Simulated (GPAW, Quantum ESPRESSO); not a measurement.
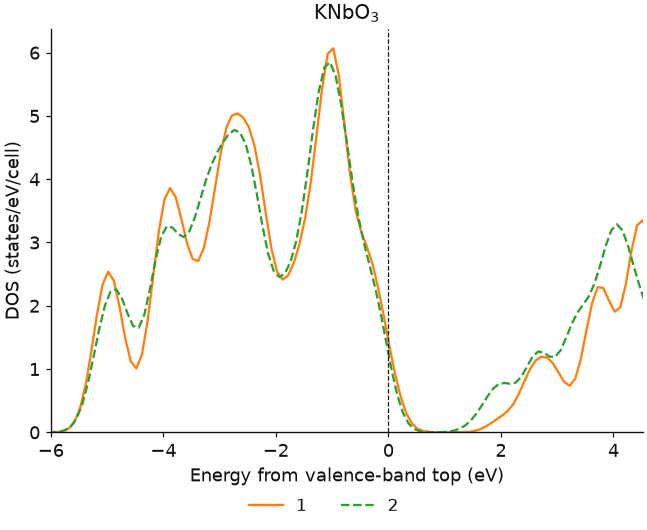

Total densities of states of cubic perovskite-type KNbO3, space group Pm-3m, 5 atoms in the cell (cubic a = 4.029 Å), by two methods on the same cell. The curves are built from the levels of the k mesh with Gaussians 0.55 eV wide, which also blur the band edges; ripples of that width can come from the mesh. Each is counted from its own valence-band top.

Question: Which curve is which? The methods: AM05+U (3 eV) (GPAW), PBE (Quantum ESPRESSO).

Answer: 1 is AM05+U (3 eV) (GPAW); 2 is PBE (Quantum ESPRESSO). AM05+U (3 eV) (GPAW) gives a gap of 1.97 eV and PBE (Quantum ESPRESSO) gives a gap of 1.53 eV.

The meshes differ, so part of the difference in shape comes from the coarser one.

Settings. AM05+U (3 eV) (GPAW): Nb d U = 3 eV, PAW data sets generated in the run's folder for this functional, collinear spin, ferromagnetic start whose moments vanish, no spin-orbit coupling, 7×7×7 k mesh, 800 eV cutoff, Fermi-Dirac smearing of 0.05 eV (GPAW 26.7.0). PBE (Quantum ESPRESSO): PseudoDojo 0.4.1 SR PBE standard, no spin polarisation, no spin-orbit coupling, 10×10×10 k mesh, 1143 eV cutoff, fixed occupations (Quantum ESPRESSO).

Gaps are the smallest over all k points computed. The two runs differ in program as well. KNbO3 is cubic only at high temperature; at room temperature it is distorted. Semilocal functionals such as this one usually understate gaps. An odd mesh through Γ misses points on the zone boundary, where band edges often lie. The cell is at −4 GPa in AM05+U.

Wall times with 5 atoms in the input: PBE single point in Quantum ESPRESSO, 3.3 min on one thread of Arm Neoverse V2. Time covers all that its run computed. The hosts were shared, so the times are rough. Quantum ESPRESSO was version 7.5.
